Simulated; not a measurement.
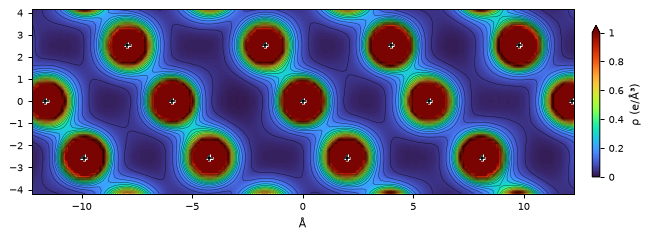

The valence charge density (pseudo) on a plane through atoms (crosses mark nuclei in the plane).

All numbers below come from DFT, PBE, plane-wave PAW, default files, scalar-relativistic.

Candidates:
A. AlN, a = 3.11 Å, b = 3.11 Å, c = 4.98 Å, α = 90.00°, β = 90.00°, γ = 120.00°. Space group P6₃mc; computed pressure about 4 GPa in this cell.
B. BiTe, a = 4.42 Å, b = 4.42 Å, c = 23.81 Å, α = 90.00°, β = 90.00°, γ = 120.00°. Space group P-3m1; computed pressure about 2 GPa in this cell.
C. WO2, a = 4.89 Å, b = 4.89 Å, c = 2.79 Å, α = 90.00°, β = 90.00°, γ = 90.00°. Space group P4₂/mnm; computed pressure about 5 GPa in this cell; the program warned that a starting moment wasn't kept; spin-polarised, but the moments vanished.

Which system is this?

Answer. Candidate B: BiTe on the (110) plane of the conventional cell, which holds Bi and Te. Bi–Te (3.07 Å): ρ at the midpoint is about 0.29 e/Å³. Bi–Te (3.25 Å): ρ is about 0.21 e/Å³ halfway.

Time and hardware: 3 timed runs behind this (inputs of 4 to 12 atoms) needed 2.7 to 84 s of wall time each, on 1 to 4 threads of Intel Xeon 6975P-C (Granite Rapids) or Intel Xeon Platinum 8259CL (Skylake/Cascade Lake). The hosts were shared with other jobs. The program was a development build.
